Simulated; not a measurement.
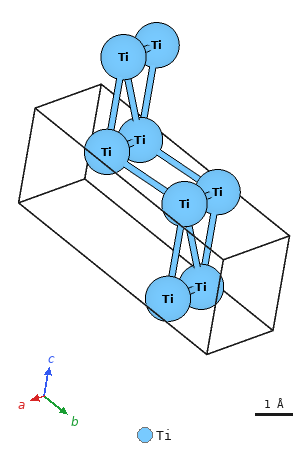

This is the input geometry for a relaxation of solid Ti (set up in C2/m). Style: ball-and-stick. Shown: the cell of the calculation, repeated 1 × 1 × 2 with one cell outlined, slightly off an axis.

Case: film's bulk on the substrate's plane, third vector and atoms relaxed.

Method: DFT LDA, scalar-relativistic, plane waves, PAW.

The input:
```yaml
crystal:
  lattice:
    - [5.6033815906, 0.0, 0.0]
    - [-2.8016907953, 6.2647710702, 0.0]
    - [-1.4008453977, -1.7062966899, 1.7687801978]
  atoms:
    - { symbol: Ti, position: [0.5833333333, 0.25, 0.8333333333] }
    - { symbol: Ti, position: [0.0833333333, 0.25, 0.8333333333] }
    - { symbol: Ti, position: [0.9166666667, 0.75, 0.1666666667] }
    - { symbol: Ti, position: [0.4166666667, 0.75, 0.1666666667] }
basis:
  ecutwfc: 420
kpoints:
  mp_grid: { grid: [7, 6, 19] }
hamiltonian:
  xc: lda
scf:
  occupations: { method: gaussian, width: 0.1 }
output:
  forces: true
  stress: true
  eigenvalues: true
relax:
  adjacent_minimum: "off"
  f_tol: 0.01
  max_steps: 50
  cell: { fix: [a, b, gamma], stress_tol: 0.1 }
```

Launched with:
```bash
dft run input.yaml --threads 8 --pin off --max-ram 20480MiB --backend cpu --events-out ev --progress --plain --runs-dir out
```

Predict the outcome.

Answer. The energy falls by 0.7 meV per cell of the calculation in 2 accepted moves (3 points after the start). The largest force component goes from 0.0073 to 0.0029 eV/Å. Pressure: 4.33 GPa at the start and 4.13 GPa at the end. At 1 point the geometry stayed and the basis and grid were re-selected for the new cell (energy shift of less than 0.05 meV per cell of the calculation at most each time). The atoms keep their places relative to the cell (all moves are under 0.005 Å). The volume changes by +0.1 %, with a unchanged at 5.603 Å, b unchanged at 6.863 Å, c 2.829 → 2.839 Å (+0.4 %), α 110.4° → 110.5°. Near-neighbour distances that change, for instance: Ti1–Ti1 2.829 → 2.839 Å, Ti1–Ti3 2.708 → 2.701 Å. The space group, which depends on the tolerance, stays C2/m (No. 12). Cost: 39 s on 8 threads of AMD EPYC 7R43 64-Core Processor (Zen 3), with other jobs on the host, peak memory 0.88 GiB.

Step by step:

```csv
step,"E − E(0), meV/atom","largest force component, eV/Å","pressure, GPa","volume, Å³/atom",note
0,0.00,0.0073,4.33,15.523,
1,-0.16,0.0020,4.04,15.554,
2,-0.17,0.0029,4.13,15.545,
3,-0.18,0.0029,4.13,15.545,"same geometry, new basis"
```
